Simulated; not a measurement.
## AlRu: geometry relaxation

- system: AlRu (P4/mmm, 2 atoms in the cell)
- method: DFT PBEsol, scalar-relativistic, plane waves, PAW, no spin polarisation

The structure derives from a Materials Project entry. It belongs to a series of runs on one base structure; here: biaxial strain in the a-b plane, c and atoms relaxed: +1.5 %. Figures and captions count atoms from 1; the log counts them from 0 in places.

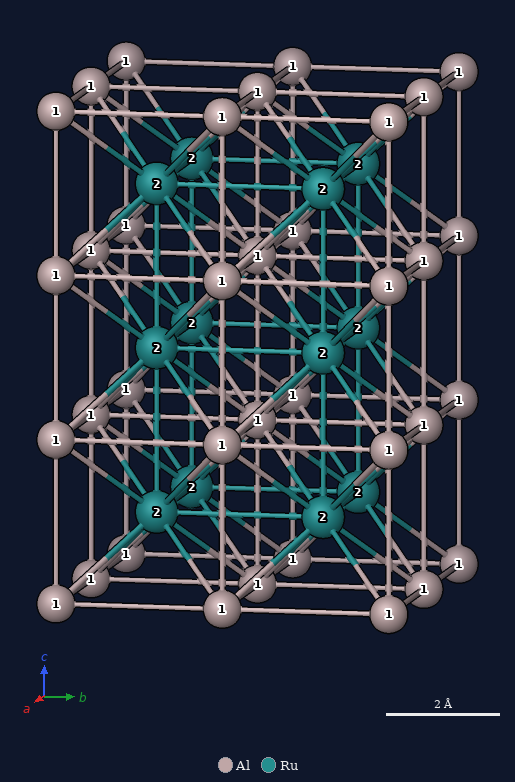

The starting structure (ball-and-stick view of the cell of the calculation, repeated 2 × 2 × 3, seen slightly off an axis; atoms are numbered from 1 in the order of the input). Near neighbours in the crystal (not all of them lie inside the picture): Al has 6 Al at 2.95 to 3.02 Å and 8 Ru at 2.60 Å; Ru has 8 Al at 2.60 Å and 6 Ru at 2.95 to 3.02 Å.

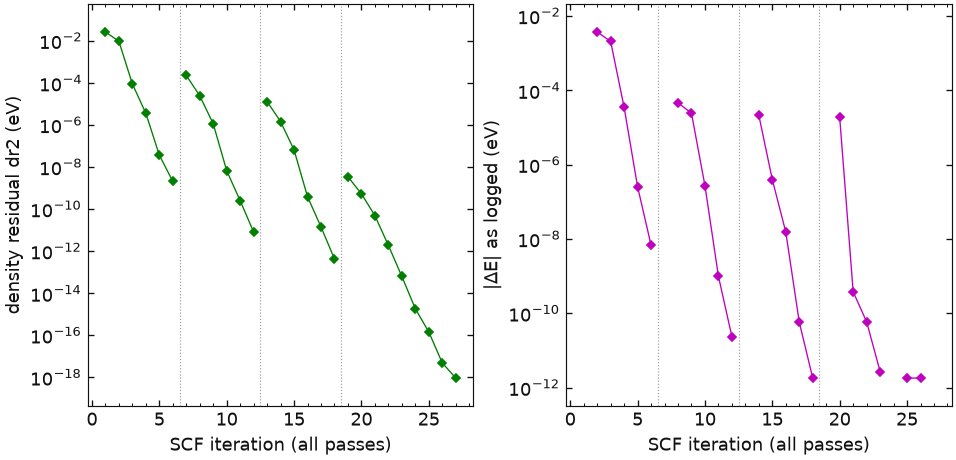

Convergence of the self-consistent field: density residual dr2 and size of the energy change against the SCF iteration. The dotted lines part the SCF passes of the relaxation: geometry steps, rejected trials and re-solves on a re-selected basis. The passes take 6, 6, 6 and 9 iterations.

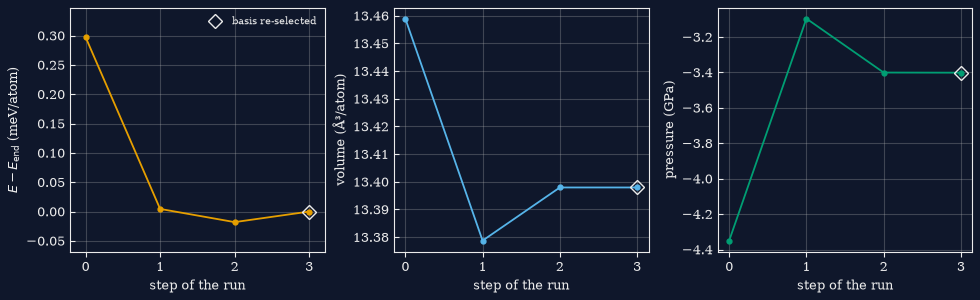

Progress of the relaxation, step by step (the first geometry is step 0 here and step 1 in the log). Over 2 geometry steps the energy falls by 0.3 meV per atom. All forces vanish by symmetry, so only the cell relaxes. Pressure: −4.35 GPa at the start and −3.40 GPa at the end. The atoms keep their places relative to the cell (all moves are under 0.005 Å). The volume changes by −0.5 %, with a = b stay at 3.021 Å, c 2.950 → 2.936 Å (−0.5 %). Among the contacts that change: Al1–Al1 2.950 → 2.936 Å, Ru2–Ru2 2.950 → 2.936 Å. The space group stays P4/mmm (No. 123). A last SCF at the same geometry on a re-selected plane-wave basis shifts the energy by +0.0 meV per atom. (Atoms are counted from 1 in the order of the input.)

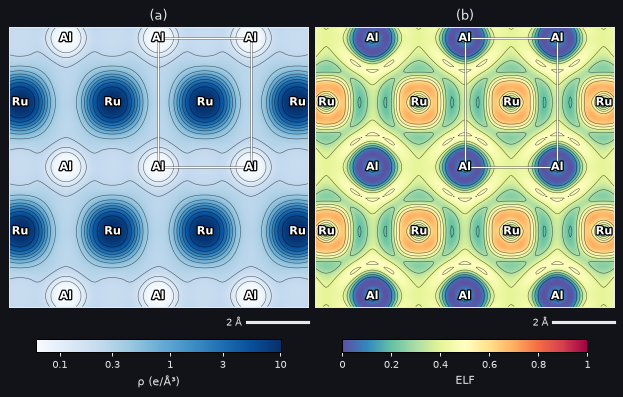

(a) valence electron density; (b) electron localisation function on the (101) plane of the conventional cell. Atoms in the plane: Al and Ru. Al–Ru (2.59 Å): the density is about 0.36 e/Å³ at the midpoint; the ELF is about 0.40 at the midpoint; no localised pair between them. Al–Al (3.02 Å): the density is about 0.2 e/Å³ at the midpoint; the ELF is about 0.40 at the midpoint (no shared electron pair). Ru–Ru (3.02 Å): ρ is about 0.28 e/Å³ halfway; the ELF is about 0.35 at the midpoint; no shared electron pair. Away from the nuclei the density in this plane falls to 0.2 e/Å³ at its lowest. The strong features right at Ru lie inside the PAW spheres (semicore, d or f shells) and say nothing about bonding. The plotted fields are those of the smooth pseudo-waves, so they aren't physical inside the PAW spheres.

The input and output of the run follow.

**Input**
```yaml
crystal:
  lattice:
    - [3.0209591711, 0.0, 0.0]
    - [0.0, 3.0209591711, 0.0]
    - [0.0, 0.0, 2.9495276242]
  atoms:
    - { symbol: Al, position: [0.0, 0.0, 0.0] }
    - { symbol: Ru, position: [0.5, 0.5, 0.5] }
basis:
  ecutwfc: 420
kpoints:
  mp_grid: { grid: [18, 18, 18] }
hamiltonian:
  xc: pbesol
scf:
  occupations: { method: gaussian, width: 0.1 }
output:
  forces: true
  stress: true
  eigenvalues: true
  write_density: true
  write_potential: true
  elf: true
  volumetric_format: npy
relax:
  adjacent_minimum: "off"
  f_tol: 0.008
  max_steps: 40
  cell: { stress_tol: 0.015, fix: [a, b, gamma] }
```

Launched with:
```bash
dft run input.yaml --threads 1 --pin off --max-ram 2560MiB --backend cpu --events-out ev --progress --plain --runs-dir out
```

**Output**
```
Engine: dft, aarch64-unknown-linux-gnu
Pseudopotentials: kind: paw
Pseudopotential: Al, paw, valence charge 3, recommended cutoff 420 eV (normal), Al.paw
Pseudopotential: Ru, paw, valence charge 16, recommended cutoff 420 eV (normal), Ru.paw
Functional definition: PBEsol
  exchange = pbesol_x
  correlation = pbesol_c
Crystal: 2 atoms, lattice volume = 26.918 Å³
Basis set: ecut = 420 eV, 505 PW (Γ), exchange–correlation on 48×48×40 points (8 copies of the dense FFT grid, shifted against one another)
Bands: 14, of which v1, the nominal top of the filled ones, is band 10 counted from 1 (9 counted from 0)
Symmetry: 16 space group operations
Space group: P4/mmm (ITA 123), of the structure as read, at distance tolerance 3.0e-5 Å
k-points: 550 of 5832
Non-local potential: Al, projectors of the file, l = 0: 2, l = 1: 2, l = 2: 1
Non-local potential: Ru, projectors of the file, l = 0: 3, l = 1: 2, l = 2: 2, l = 3: 1
PAW form: soft (Blöchl's): semilocal exchange-correlation on the pseudo side does not see the compensation charge
PAW frozen core: Al, regenerated for the run's functional, and the local potential with it (the file was generated under x = pbe(κ = 0.804, μ = 0.2195149727645171), c = pbe(β = 0.06672455060314922))
PAW frozen core: Ru, regenerated for the run's functional, and the local potential with it (the file was generated under x = pbe(κ = 0.804, μ = 0.2195149727645171), c = pbe(β = 0.06672455060314922))
PAW one-centre angular grid: Al, 110 points (default); XC on 64 Gauss nodes
PAW one-centre angular grid: Ru, 590 points (default); XC on 64 Gauss nodes
Initial density: superposition of atomic densities (neutral atoms: chi_scale 0, normalization atom), corrected by the library's trained network
Initial wavefunctions: pseudopotential atomic-orbital guess
Functional: x = pbesol(κ = 0.804, μ = 0.12345679012345678), c = pbesol(β = 0.046)
SCF iter   1: F=—  HF=-6342.304273 eV  |F-HF|=—  |Δ(HF+E_count)|=         —  Δρ=9.24e-3  dr2=2.65e-2  ethr=1.77e-3  ⟨swp⟩=5.0  Hψ=40615  notcnv=0
preconditioner: auto → none  [metal: Δε(μ)=0.010 eV  Ē_g=8.822 eV  σ=0.100 eV  W_gap=0.06  n_scr=6 (ndim 8)  ℏωp=23.7 eV  f_vac=0.000  D(μ)=1.49/eV (n_scr^D=18)  sad-step TF]
SCF iter   2: F=—  HF=-6342.300529 eV  |F-HF|=—  |Δ(HF+E_count)|=   3.74e-3  Δρ=5.24e-3  dr2=9.52e-3  ethr=1.39e-4  ⟨swp⟩=1.1  Hψ=12148  notcnv=0
SCF iter   3: F=—  HF=-6342.298452 eV  |F-HF|=—  |Δ(HF+E_count)|=   2.08e-3  Δρ=5.82e-4  dr2=8.96e-5  ethr=5.01e-5  ⟨swp⟩=2.4  Hψ=11149  notcnv=0
SCF iter   4: F=—  HF=-6342.298417 eV  |F-HF|=—  |Δ(HF+E_count)|=   3.52e-5  Δρ=1.30e-4  dr2=3.58e-6  ethr=4.71e-7  ⟨swp⟩=2.0  Hψ=11272  notcnv=0
iter 5 did not close the SCF: its close was put off for the readings that it lacked (scf_convergence_deferred on its scf_iter line)
SCF iter   5: F=-6342.298417 eV  HF=-6342.298417 eV  |F-HF|=2.14e-8  |Δ(HF+E_count)|=   2.56e-7  Δρ=1.39e-5  dr2=3.69e-8  ethr=1.88e-8  ⟨swp⟩=2.5  Hψ=12106  notcnv=0
SCF iter   6: F=-6342.298417 eV  HF=-6342.298417 eV  |F-HF|=1.54e-9  |Δ(HF+E_count)|=   6.88e-9  Δρ=3.54e-6  dr2=2.08e-9  ethr=1.94e-10  ⟨swp⟩=5.5  Hψ=42700  notcnv=0
the search or the solves at the SCF's close seem to have found levels that the self-consistency loop had missed (the run counts 1). By its estimate they hold under 1e-12 electrons; where the run keeps them, the occupations were computed again with them
SCF 1 converged in 6 iterations: F = -6342.298417 eV  dr2 = 2.08e-9
  greatest PAW one-centre occupation: 0.999 electrons in one spin orbital (limit 2), on the Ru atom at site 1 (counted from 0), in its partial waves of l = 0
relax step   1: F+E_penalty+E_count = -6342.29841697 eV  Δ(F+E_penalty+E_count) = +0.000e0 eV  max|allowed force component| = 3.501e-30 eV/Å  Δτ_max = 0.0000 Å  P = -4.350 GPa  Ω = 26.918 Å³  fix = [a, b, gamma]  reactions: a -5.754, b -5.754 GPa  (6 SCF iters, dr2 threshold 1.00e-7 eV, accepted)
Crystal: 2 atoms, lattice volume = 26.757 Å³
Basis set: ecut = 420 eV, 497 PW (Γ), exchange–correlation on 48×48×40 points (8 copies of the dense FFT grid, shifted against one another)
Initial density: handed on by an earlier stage of this run
Initial wavefunctions: those handed on with the density
iter 1 solved again at ethr=1.54e-6 eV; its pass at ethr=3.10e-3 eV (dr2=2.93e-4 eV) is discarded
SCF iter   1: F=—  HF=-6342.299074 eV  |F-HF|=—  |Δ(HF+E_count)|=         —  Δρ=9.26e-4  dr2=2.28e-4  ethr=1.54e-6  ⟨swp⟩=2.1  Hψ=46793  notcnv=0
preconditioner: auto → none  [metal: Δε(μ)=0.002 eV  Ē_g=8.886 eV  σ=0.100 eV  W_gap=0.01  n_scr=6 (ndim 8)  ℏωp=23.8 eV  f_vac=0.000  D(μ)=1.52/eV (n_scr^D=18)]
SCF iter   2: F=—  HF=-6342.299028 eV  |F-HF|=—  |Δ(HF+E_count)|=   4.65e-5  Δρ=3.65e-4  dr2=2.44e-5  ethr=1.20e-6  ⟨swp⟩=1.9  Hψ=9654  notcnv=0
SCF iter   3: F=—  HF=-6342.299004 eV  |F-HF|=—  |Δ(HF+E_count)|=   2.43e-5  Δρ=6.92e-5  dr2=1.14e-6  ethr=1.28e-7  ⟨swp⟩=1.5  Hψ=8531  notcnv=0
iter 4 did not close the SCF: its close was put off for the readings that it lacked (scf_convergence_deferred on its scf_iter line)
SCF iter   4: F=-6342.299003 eV  HF=-6342.299003 eV  |F-HF|=2.35e-10  |Δ(HF+E_count)|=   2.73e-7  Δρ=8.69e-6  dr2=6.72e-9  ethr=6.01e-9  ⟨swp⟩=2.2  Hψ=11576  notcnv=0
iter 5 did not close the SCF: its close was put off for the readings that it lacked (scf_convergence_deferred on its scf_iter line)
SCF iter   5: F=-6342.299003 eV  HF=-6342.299003 eV  |F-HF|=2.18e-11  |Δ(HF+E_count)|=   1.00e-9  Δρ=1.94e-6  dr2=2.52e-10  ethr=3.54e-11  ⟨swp⟩=2.4  Hψ=11942  notcnv=0
SCF iter   6: F=-6342.299003 eV  HF=-6342.299003 eV  |F-HF|=5.46e-12  |Δ(HF+E_count)|=  2.36e-11  Δρ=2.44e-7  dr2=8.16e-12  ethr=1.33e-12  ⟨swp⟩=3.9  Hψ=34370  notcnv=0
SCF 2 converged in 6 iterations: F = -6342.299003 eV  dr2 = 8.16e-12
relax step   2: F+E_penalty+E_count = -6342.29900328 eV  Δ(F+E_penalty+E_count) = -5.863e-4 eV  max|allowed force component| = 1.971e-28 eV/Å  Δτ_max = 0.0000 Å  P = -3.096 GPa  Ω = 26.757 Å³  energy of the carried Pulay correction = +5.019e-5 eV  fix = [a, b, gamma]  reactions: a -4.887, b -4.887 GPa  (6 SCF iters, dr2 threshold 2.00e-7 eV, accepted)
Crystal: 2 atoms, lattice volume = 26.796 Å³
iter 1 solved again at ethr=7.82e-8 eV; its pass at ethr=3.10e-3 eV (dr2=1.49e-5 eV) is discarded
SCF iter   1: F=—  HF=-6342.299070 eV  |F-HF|=—  |Δ(HF+E_count)|=         —  Δρ=2.22e-4  dr2=1.30e-5  ethr=7.82e-8  ⟨swp⟩=2.0  Hψ=45011  notcnv=0
preconditioner: auto → none  [metal: Δε(μ)=0.003 eV  Ē_g=8.879 eV  σ=0.100 eV  W_gap=0.02  n_scr=6 (ndim 8)  ℏωp=23.8 eV  f_vac=0.000  D(μ)=1.52/eV (n_scr^D=18)]
SCF iter   2: F=—  HF=-6342.299049 eV  |F-HF|=—  |Δ(HF+E_count)|=   2.13e-5  Δρ=8.81e-5  dr2=1.44e-6  ethr=6.82e-8  ⟨swp⟩=1.9  Hψ=9681  notcnv=0
iter 3 did not close the SCF: its close was put off for the readings that it lacked (scf_convergence_deferred on its scf_iter line)
SCF iter   3: F=-6342.299048 eV  HF=-6342.299048 eV  |F-HF|=5.11e-8  |Δ(HF+E_count)|=   3.96e-7  Δρ=1.63e-5  dr2=6.48e-8  ethr=7.58e-9  ⟨swp⟩=1.5  Hψ=8569  notcnv=0
iter 4 did not close the SCF: its close was put off for the readings that it lacked (scf_convergence_deferred on its scf_iter line)
SCF iter   4: F=-6342.299048 eV  HF=-6342.299048 eV  |F-HF|=1.82e-11  |Δ(HF+E_count)|=   1.54e-8  Δρ=2.10e-6  dr2=3.88e-10  ethr=3.41e-10  ⟨swp⟩=2.2  Hψ=11512  notcnv=0
iter 5 did not close the SCF: its close was put off for the readings that it lacked (scf_convergence_deferred on its scf_iter line)
SCF iter   5: F=-6342.299048 eV  HF=-6342.299048 eV  |F-HF|=0.00e0  |Δ(HF+E_count)|=  5.82e-11  Δρ=4.78e-7  dr2=1.43e-11  ethr=2.04e-12  ⟨swp⟩=2.4  Hψ=11791  notcnv=0
SCF iter   6: F=-6342.299048 eV  HF=-6342.299048 eV  |F-HF|=1.82e-12  |Δ(HF+E_count)|=  1.82e-12  Δρ=5.31e-8  dr2=4.26e-13  ethr=1.00e-12  ⟨swp⟩=3.8  Hψ=29290  notcnv=0
SCF 3 converged in 6 iterations: F = -6342.299048 eV  dr2 = 4.26e-13
relax step   3: F+E_penalty+E_count = -6342.29904834 eV  Δ(F+E_penalty+E_count) = -4.507e-5 eV  max|allowed force component| = 2.204e-29 eV/Å  Δτ_max = 0.0000 Å  P = -3.401 GPa  Ω = 26.796 Å³  energy of the carried Pulay correction = +3.815e-5 eV  fix = [a, b, gamma]  reactions: a -5.097, b -5.097 GPa  (6 SCF iters, dr2 threshold 2.00e-7 eV, accepted)
Initial wavefunctions: pseudopotential atomic-orbital guess (no wavefunctions were taken with the density)
iter 1 solved again at ethr=9.73e-9 eV; its pass at ethr=3.10e-3 eV (dr2=1.85e-6 eV) is discarded
SCF iter   1: F=—  HF=-6342.299031 eV  |F-HF|=—  |Δ(HF+E_count)|=         —  Δρ=9.25e-6  dr2=3.47e-9  ethr=9.73e-9  ⟨swp⟩=3.0  Hψ=60845  notcnv=0
SCF iter   2: F=—  HF=-6342.299012 eV  |F-HF|=—  |Δ(HF+E_count)|=   1.87e-5  Δρ=3.70e-6  dr2=5.35e-10  ethr=1.83e-11  ⟨swp⟩=2.0  Hψ=12925  notcnv=0
SCF iter   3: F=—  HF=-6342.299012 eV  |F-HF|=—  |Δ(HF+E_count)|=  3.82e-10  Δρ=1.21e-6  dr2=4.91e-11  ethr=2.82e-12  ⟨swp⟩=2.2  Hψ=12946  notcnv=0
SCF iter   4: F=—  HF=-6342.299012 eV  |F-HF|=—  |Δ(HF+E_count)|=  5.91e-11  Δρ=2.01e-7  dr2=1.88e-12  ethr=1.00e-12  ⟨swp⟩=1.0  Hψ=7700  notcnv=0
iter 5 did not close the SCF: its close was put off for the readings that it lacked (scf_convergence_deferred on its scf_iter line)
SCF iter   5: F=-6342.299012 eV  HF=-6342.299012 eV  |F-HF|=1.82e-12  |Δ(HF+E_count)|=  2.73e-12  Δρ=2.92e-8  dr2=6.38e-14  ethr=1.00e-12  ⟨swp⟩=1.0  Hψ=7700  notcnv=0
iter 6 did not close the SCF: its close was put off for the readings that it lacked (scf_convergence_deferred on its scf_iter line)
SCF iter   6: F=-6342.299012 eV  HF=-6342.299012 eV  |F-HF|=9.09e-13  |Δ(HF+E_count)|=    0.00e0  Δρ=4.21e-9  dr2=1.83e-15  ethr=1.00e-12  ⟨swp⟩=1.0  Hψ=7700  notcnv=0
iter 7 did not close the SCF: its close was put off for the readings that it lacked (scf_convergence_deferred on its scf_iter line)
SCF iter   7: F=-6342.299012 eV  HF=-6342.299012 eV  |F-HF|=9.09e-13  |Δ(HF+E_count)|=  1.82e-12  Δρ=9.88e-10  dr2=1.45e-16  ethr=1.00e-12  ⟨swp⟩=1.0  Hψ=7700  notcnv=0
iter 8 did not close the SCF: its close was put off for the readings that it lacked (scf_convergence_deferred on its scf_iter line)
SCF iter   8: F=-6342.299012 eV  HF=-6342.299012 eV  |F-HF|=0.00e0  |Δ(HF+E_count)|=  1.82e-12  Δρ=2.39e-10  dr2=4.88e-18  ethr=1.00e-12  ⟨swp⟩=1.0  Hψ=7700  notcnv=0
SCF iter   9: F=-6342.299012 eV  HF=-6342.299012 eV  |F-HF|=0.00e0  |Δ(HF+E_count)|=    0.00e0  Δρ=1.29e-10  dr2=9.30e-19  ethr=1.00e-12  ⟨swp⟩=2.0  Hψ=18813  notcnv=0
SCF 4 converged in 9 iterations: F = -6342.299012 eV  dr2 = 9.30e-19
relax step   4: F+E_penalty+E_count = -6342.29901191 eV  Δ(F+E_penalty+E_count) = +3.643e-5 eV  max|allowed force component| = 1.622e-29 eV/Å  Δτ_max = 0.0000 Å  P = -3.401 GPa  Ω = 26.796 Å³  fix = [a, b, gamma]  reactions: a -5.097, b -5.097 GPa  stress off target by 9.54e-3 GPa on what of the cell is left free  SCF on the basis re-selected at this cell (its energy is not comparable with the rows above)  (9 SCF iters)
basis re-selected at this cell: Δ(F+E_penalty+E_count) = +3.643e-5 eV, ΔP = -0.001 GPa vs the last step (what re-selecting the basis moved, of the pressure what is left beyond the Pulay correction that the steps carried, after the strain that the cell walked since its last selection, with what the two solves' SCF thresholds leave and, on support functions, any second-order correction that the steps lacked; it is no measure of the basis error at this ecutwfc). This SCF's stress stands 9.54e-3 GPa from its target on what of the cell is left free (relax.cell.stress_tol is 1.50e-2 GPa) and its largest allowed force component is 1.62e-29 eV/Å (relax.f_tol is 8.00e-3 eV/Å): within both
SCF converged after 9 iterations
Free energy (F): -6342.299012 eV
Harris-Foulkes:  -6342.299012 eV  (|F-HF|=0.00e0)
Internal energy: -6342.291405 eV  (E = F + TS)
E sigma→0 (E₀):  -6342.295209 eV
Entropy (-TS):   -0.007607 eV (-3.803 meV/atom)
Fermi energy:    15.977291 eV
--- Per-component energies (eV) ---
  E_band       = -122.104374
  E_kinetic    = 542.933634
  E_local      = -1800.379810  (includes V_loc(G=0)·N_el)
  E_nonlocal   = 356.513263
  E_hartree    = 638.300448
  E_xc         = -230.655886
  E_vxc        = -270.152369  (∫ρ·V_xc dr)
  E_paw        = -3855.329852  (= ΣΔE_a)
  E_vpaw       = -227.619800  (= ΣTr[D̂ρ^β])
  E_aug_tail   = -0.000188  (compensation charges beyond the density's cutoff)
  E_ewald      = -1993.945451
  E_core_change = 0.272435  (= ΣΔE_core)
  E_smearing   = -0.007607  (= −TS)
  E_closure    = -0.000000  (closes the sum)
  Σ components = -6342.299012   (vs F -6342.299012, Δ=0.00e0)
--- Forces (eV/Å), atoms counted from 1 ---
  atom   1  Al    -0.00000000    -0.00000000     0.00000000
  atom   2  Ru     0.00000000    -0.00000000     0.00000000
  max |Σ_I F_I| component: 3.07e-29 eV/Å
--- Stress (GPa, compression-positive) ---
       -5.097411       0.000000       0.000000
        0.000000      -5.097411       0.000000
        0.000000       0.000000      -0.009539
  P = ⅓ Tr σ = -3.4015 GPa (-34.015 kbar)
--- Band table (eV; the first three rows and the last of 550) ---
  k-point 0: bands = ["-55.7515", "-25.7341", "-25.7341", "-25.6957", "6.3068", "12.3781", "12.3901", "16.0401", "16.2285", "16.2285", "21.7474", "21.7474", "22.6271", "26.8300"]
  k-point 1: bands = ["-55.7509", "-25.7335", "-25.7335", "-25.7034", "6.3681", "12.4009", "12.4188", "16.0487", "16.1413", "16.1413", "21.8762", "21.8762", "22.2759", "26.8444"]
  k-point 2: bands = ["-55.7492", "-25.7316", "-25.7316", "-25.7256", "6.5501", "12.4678", "12.4943", "15.9074", "15.9074", "16.0735", "21.4727", "22.2354", "22.2354", "26.4729"]
  k-point 549: bands = ["-55.7046", "-25.9027", "-25.8740", "-25.8740", "11.3342", "11.3342", "11.3838", "17.4887", "17.6966", "18.5710", "20.0126", "20.0126", "20.1964", "24.2646"]
--- Relaxed structure (3 steps of the walk, 3 accepted, 1 SCFs on fresh bases) ---
  F+E_penalty+E_count = -6342.29901191 eV   max|allowed force component| = 1.622e-29 eV/Å   (the final SCF, on the basis selected at the relaxed cell)
  cell:  # Å, volume = 26.7959 Å³
    - [3.0209591711, 0.0, 0.0]
    - [0.0, 3.0209591711, 0.0]
    - [0.0, 0.0, 2.9361536921215294]
  atoms:
    - { symbol: Al, position: [-1.99225833078888e-36, 2.899117434560057e-47, 0.0] }
    - { symbol: Ru, position: [0.5, 0.5, 0.5] }
```

**Trajectory as extended XYZ (Å, eV, eV/Å), 4 frames, from step=1 to step=4**
```
2
Lattice="3.0210 0.0000 0.0000 0.0000 3.0210 0.0000 0.0000 0.0000 2.9495" Properties=species:S:1:pos:R:3:forces:R:3 step=1 energy=-6342.29842 pressure_GPa=-4.35
Al    0.0000    0.0000    0.0000    0.0000   0.0000   0.0000
Ru    1.5105    1.5105    1.4748    0.0000   0.0000   0.0000
2
Lattice="3.0210 0.0000 0.0000 0.0000 3.0210 0.0000 0.0000 0.0000 2.9319" Properties=species:S:1:pos:R:3:forces:R:3 step=2 energy=-6342.29900 pressure_GPa=-3.10
Al    0.0000    0.0000    0.0000    0.0000   0.0000   0.0000
Ru    1.5105    1.5105    1.4660    0.0000   0.0000   0.0000
2
Lattice="3.0210 0.0000 0.0000 0.0000 3.0210 0.0000 0.0000 0.0000 2.9362" Properties=species:S:1:pos:R:3:forces:R:3 step=3 energy=-6342.29905 pressure_GPa=-3.40
Al    0.0000    0.0000    0.0000    0.0000   0.0000   0.0000
Ru    1.5105    1.5105    1.4681    0.0000   0.0000   0.0000
2
Lattice="3.0210 0.0000 0.0000 0.0000 3.0210 0.0000 0.0000 0.0000 2.9362" Properties=species:S:1:pos:R:3:forces:R:3 step=4 energy=-6342.29901 pressure_GPa=-3.40
Al    0.0000    0.0000    0.0000    0.0000   0.0000   0.0000
Ru    1.5105    1.5105    1.4681    0.0000   0.0000   0.0000
```

**Key numbers**

| quantity | value |
| --- | --- |
| outcome | converged |
| space group (tolerance 0.01 Å) | P4/mmm (123) |
| electrons treated | 19 |
| free energy | −6342.2990 eV |
| Fermi energy | 15.977 eV |
| gap on the k-point mesh | none (metallic) |
| pressure | −3.40 GPa |
| final volume | 26.80 Å³ |
| largest force (length of the vector) at the end | under 0.001 eV/Å |
| final cell | a = 3.021 Å, b = 3.021 Å, c = 2.936 Å, α = 90.00°, β = 90.00°, γ = 90.00° |
| hardware | 1 thread of Arm Neoverse V1, 24 GiB of memory available, shared host |
| wall time | 53 s |
| peak memory | 0.49 GiB |
